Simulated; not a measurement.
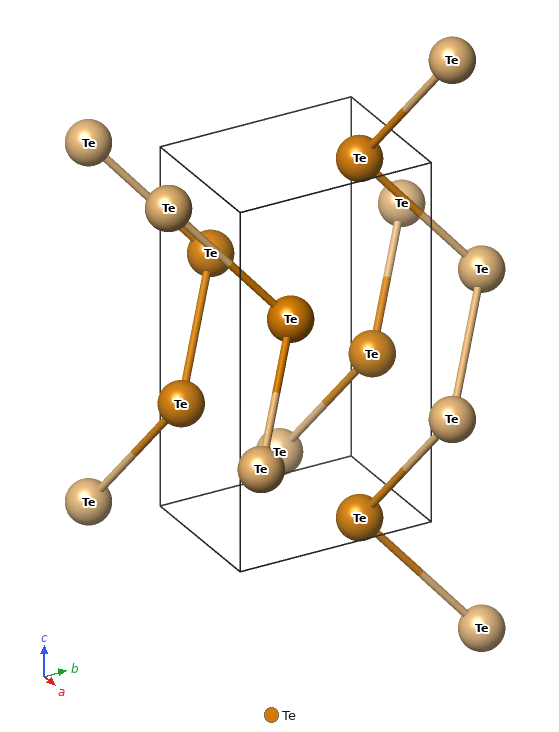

Structure drawing (ball-and-stick), viewed slightly off an axis. Lines trace the edges of the conventional unit cell. Every bond is drawn to its end, so some atoms lie outside the box, in fainter colours.

Te, space group P3_121 (No. 152), a = 4.471 Å, b = 4.471 Å, c = 5.949 Å, α = 90.00°, β = 90.00°, γ = 120.00°. The structure comes from a structure listed in the Materials Project. Earlier steps of the study may have refined or changed the cell and positions. It went into a calculation with the program.

This one geometry was computed with an electronic-structure code (DFT, plane waves, PAW) at six levels of theory: PBE0, r2SCAN, PBE with spin-orbit coupling, r2SCAN0, dielectric-dependent PBE0 (fraction 1/eps_inf of PBE) and PBE.

Which level gives the highest pressure at this volume, and what does that say about its equilibrium volume?

Answer. Highest: PBE with spin-orbit coupling (1.7 GPa), dielectric-dependent PBE0 (fraction 1/eps_inf of PBE) (1.2 GPa) and PBE (1.4 GPa), which points to the largest equilibrium volume. Lowest, with the smallest volume: PBE0 (-0.3 GPa) and r2SCAN0 (-0.4 GPa). Levels within 0.5 GPa of each other can't be told apart.

How does the band gap change with the level of theory?

Answer. PBE with spin-orbit coupling: a metal; PBE: a gap of 0.17 eV, indirect; dielectric-dependent PBE0 (fraction 1/eps_inf of PBE): a gap of 0.24 eV, indirect; r2SCAN: a gap of 0.33 eV, indirect; PBE0: a gap of 1.14 eV, indirect; r2SCAN0: a gap of 1.26 eV, indirect.

Collect the results in a table.

Answer.
| level | cutoff (eV) | k-mesh of the run's cell | gap (eV) | pressure (GPa) |
| --- | --- | --- | --- | --- |
| PBE0 | 420 | 6×6×4 | 1.14 | -0.3 |
| r2SCAN | 500 | 6×6×4 | 0.33 | 0.8 |
| PBE with spin-orbit coupling | 420 | 6×6×4 | metal | 1.7 |
| r2SCAN0 | 500 | 6×6×4 | 1.26 | -0.4 |
| dielectric-dependent PBE0 (fraction 1/eps_inf of PBE) | 420 | 6×6×4 | 0.24 | 1.2 |
| PBE | 420 | 6×6×4 | 0.17 | 1.4 |

Gaps are taken on the k-mesh, the band path or extra points of each run.

Run times: 6 timed runs behind this (inputs of 3 atoms) took 6.5 s to 4 min of wall time each (median 68 s), on 4 threads of Intel Xeon Platinum 8259CL (Skylake/Cascade Lake). Among them: r2SCAN single point, 6.5 s; PBE band structure, 6.8 s; PBE0 single point, 2.1 min; r2SCAN0 single point, 3.2 min. Launch command: `dft run input.yaml --threads 4 --pin off --max-ram 7372MiB --backend cpu --events-out ev --progress --plain --runs-dir out`. Each time covers all that its run computed. The hosts were shared, and the program was a development build.
